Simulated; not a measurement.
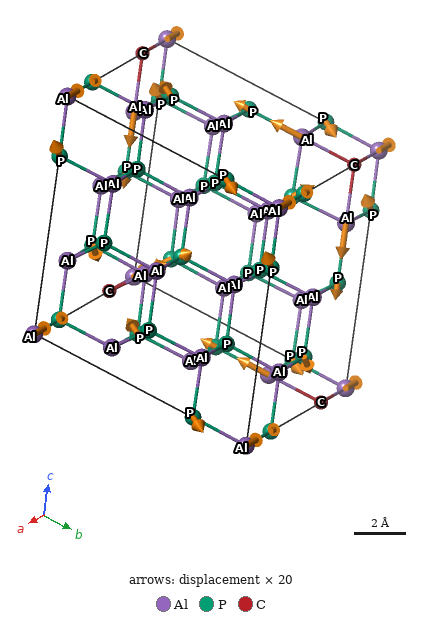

This is a relaxation of a defect cell of composition Al₁₆P₁₆C (cell charge +2). The starting structure is drawn; orange arrows show the displacements, magnified 20 times.

The picture is a ball-and-stick view of the cell of the calculation, seen slightly off an axis.

Case: C interstitial, charge +2, atoms relaxed at the host's cell.

These are results of an electronic-structure code, DFT PBE, scalar-relativistic, plane waves, PAW, not measurements. (plane-wave cutoff 420 eV; k-point mesh 2 × 2 × 2; occupations gaussian; smearing width 0.01 eV; no spin polarisation; atoms relaxed in a fixed cell; force threshold 0.025 eV/Å; at most 45 steps)

### Which element moves most?

Aluminium: up to 0.074 Å, against 0.051 Å for phosphorus.

### What happened in the run?

After 3 geometry steps the energy has fallen by 100.0 meV per cell of the calculation. The largest force component goes from 0.3 to 0.009 eV/Å. The largest moves, 0.074 Å, are those of Al atoms. Largest moves by element: Al 0.074 Å, P 0.051 Å. C stays in place. The cell stays as it was. Among the contacts that change: Al–C 2.352 → 2.426 Å, Al–P 2.391 → 2.353 Å, Al–P 2.396 → 2.417 Å, Al–P 2.374 → 2.361 Å. Bond angles that change, for instance: Al–P–Al 106.8° → 112.1°, P–Al–P 108.1° → 110.8°, P–Al–C 71.9° → 69.2°.

Limits of the set-up: the cell is charged, on a uniform background, and energies carry no finite-size correction.

Timing: the PBE relaxation behind this (33 atoms in its input) took 19 s (wall time) on 4 threads of Intel Xeon Platinum 8175M (Skylake/Cascade Lake), with a peak memory of 1.4 GiB. The command was `dft run input.yaml --threads 4 --pin off --max-ram 10240MiB --backend cpu --events-out ev --progress --plain --runs-dir out`. The machine was shared, so the time is rough. The program was a development build.
